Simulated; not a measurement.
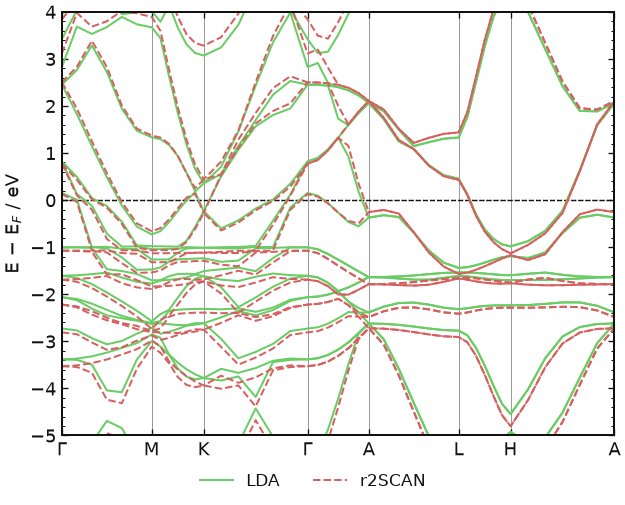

Band structures of NiAs-type NiBi, space group P6_3/mmc (No. 194), 4 atoms in the cell (a = 4.118 Å, c = 5.244 Å (hexagonal axes)), by two methods on the same cell. Each is counted from its own Fermi level.

**What changes from one method to the other?**

Both give a metal. Levels within 1 eV of the Fermi level in either run differ by 0.06 eV on average and by 0.23 eV at most (between Γ and A). Filled levels 1 to 5 eV under it lie 0.12 eV higher on average in LDA than in r2SCAN.

Settings. LDA: all-electron LAPW, collinear spin, ferromagnetic start that ends with little or no moment, no spin-orbit coupling, 8×8×5 k mesh, Fermi-Dirac smearing of 0.05 eV. r2SCAN: all-electron LAPW, collinear spin, ferromagnetic start that ends with little or no moment, no spin-orbit coupling, 8×8×5 k mesh, Fermi-Dirac smearing of 0.05 eV.

The cell is at −0 GPa in r2SCAN and −5 GPa in LDA. Spin-orbit coupling is left out, which matters for Bi. The cell comes from a database of computed structures, and whether it is the stable form of this composition wasn't checked.

Wall-clock times with 4 atoms in the input: LDA band structure, 34 s; r2SCAN band structure, 53 s. They ran on 4 threads of Arm Neoverse V2. This isn't a like-for-like benchmark. The hosts were shared, so the times are rough. The program was a development build.
